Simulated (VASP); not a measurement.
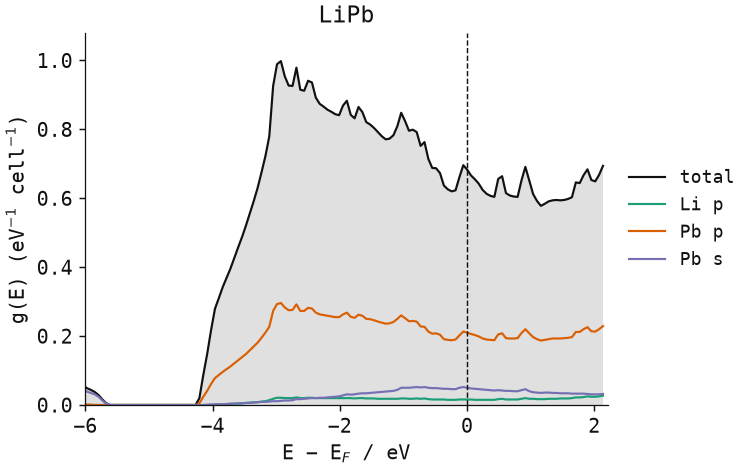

Density of states. Energies are counted from the Fermi level. The partial curves are projected inside the PAW spheres; the rest of the total lies in parts that aren't drawn and between the spheres.

System: CsCl-type LiPb, space group Pm-3m, 2 atoms in the cell; cubic a = 3.458 Å.

Computed with VASP 6.6.1: LDA, VASP PAW LDA potentials, release 64 (Li_sv, Pb_d), no spin polarisation, no spin-orbit coupling, 9×9×9 k mesh in the self-consistent step, 520 eV cutoff, Methfessel-Paxton smearing of 0.3 eV.

Metal or insulator, and how many states lie at the Fermi level?

It is a metal. The density of states at the Fermi level is about 0.65 per eV and cell (mean within 0.25 eV), or 0.33 per atom.

The density of states was taken on a 14×14×14 mesh with the tetrahedron method. Spin-orbit coupling is left out, which matters for Pb. The cell was derived from a database entry in an earlier step, so it needn't be the measured one.

Run time: the VASP run behind this (2 atoms in its input) needed 42 s of wall time on one MPI rank of Intel Xeon Platinum 8488C (Sapphire Rapids). Launch command: `mpirun -np 1 vasp_std > vasp.out`. The host was shared with other jobs, which can slow a run.
